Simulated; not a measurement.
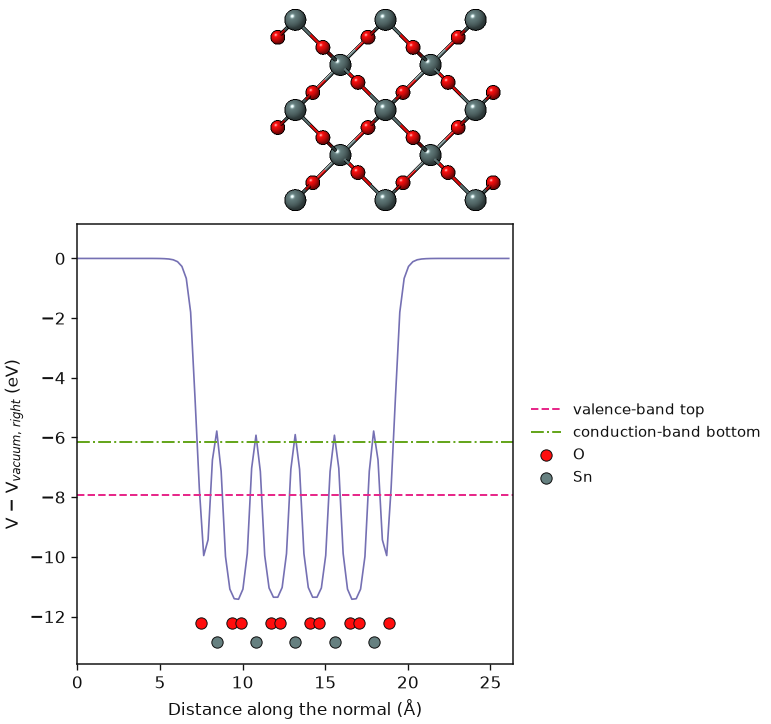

What does the plot show?

Plane-averaged electrostatic potential energy of an electron across the slab; circles at the bottom mark the heights of the atoms. The structure is drawn too. System: a (100) slab cut from SnO$_{2}$ (P4_2/mnm), unrelaxed, ended by O planes, 15 atoms in the cell. Method: DFT r2SCAN, scalar-relativistic, plane waves, PAW, no spin polarisation, 8×6×1 k mesh, 500 eV cutoff, Gaussian smearing of 0.05 eV.

From the vacuum level at the right face the ionisation potential is 7.92 eV and the electron affinity 6.15 eV; the left face gives the same. The slab's gap, their difference before rounding, is 1.77 eV. The two vacuum levels agree, so the slab has no net dipole along its normal. The outermost atoms are 11.4 Å apart, which leaves 15.0 Å of vacuum in a cell 26.4 Å high.

The atoms aren't at rest in this cell (largest force 2.6 eV/Å), so the relaxed material can differ.

The r2SCAN single point behind this (15 atoms in its input) took 64 s of wall time on 2 threads of Intel Xeon 6975P-C (Granite Rapids), with a peak memory of 1.6 GiB. The host was shared, and the program was a development build.
